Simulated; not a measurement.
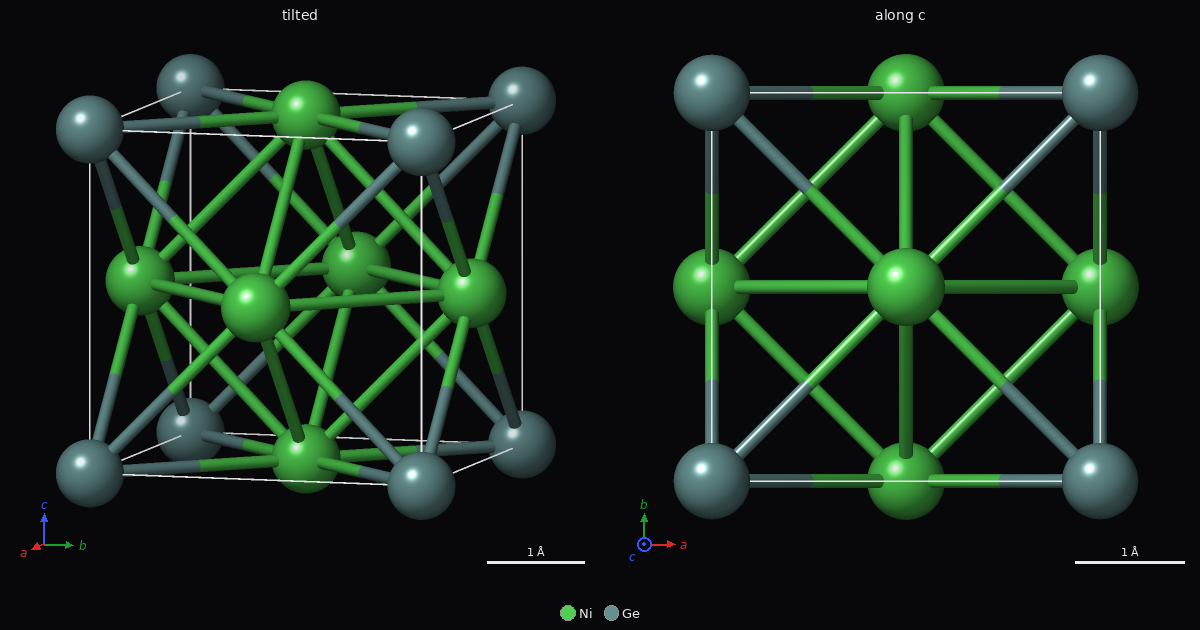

Structure drawing (ball-and-stick), viewed slightly off an axis and along the c axis. One conventional unit cell is framed, with atoms on its boundary repeated. Cell: a = 3.58 Å, b = 3.58 Å, c = 3.58 Å, α = 90.00°, β = 90.00°, γ = 90.00°.

Origin of the cell: a structure listed in the Materials Project. Earlier steps of the study may have refined or changed the cell and positions. It was run through an electronic-structure code as a DFT input.

**Describe the crystal.**

The solid is Ni₃Ge. The symmetry is that of Pm-3m (No. 221), on a primitive cubic lattice. Structure type: Cu₃Au (L1₂) type. The cell comprises 1 formula unit: 3 Ni, 1 Ge. Each Ni is bonded to eight Ni and four Ge in a cuboctahedral arrangement (about 2.5 Å to Ni, 2.5 Å to Ge). Ge is surrounded by twelve Ni in a cuboctahedral arrangement at about 2.5 Å. The bonds build a three-dimensional framework.

The calculation used an electronic-structure code, DFT PBE, scalar-relativistic, plane waves, PAW, with wavefunction cutoff 420 eV, Brillouin-zone sampling on a 12×12×12 mesh, Gaussian smearing of 0.1 eV, no spin polarisation (a spin-restricted run, not always the ground state).

**What is the electronic character?**

No gap: in this calculation bands cross the Fermi level.

**State the Bader charges by element.**

Ni -0.08 e; Ge +0.24 e.

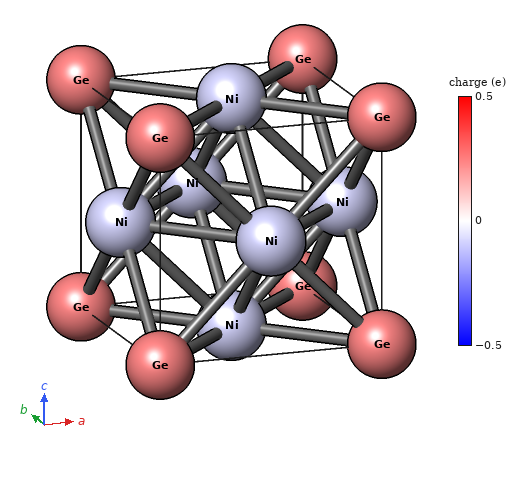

The atoms coloured by those charges. The run's cell of 4 atoms is drawn.

**Are forces and stress small enough to call this relaxed?**

Yes. All forces vanish to within 0.01 eV/Å. The pressure is 0.0 GPa, close to zero.

Timing: a run of the PBE single point behind this (4 atoms in its input) needed 55 s on one thread of Arm Neoverse V1. Command: `dft run input.yaml --threads 1 --pin off --max-ram 2560MiB --backend cpu --events-out ev --progress --plain --runs-dir out`. The host was shared, and the program was a development build.
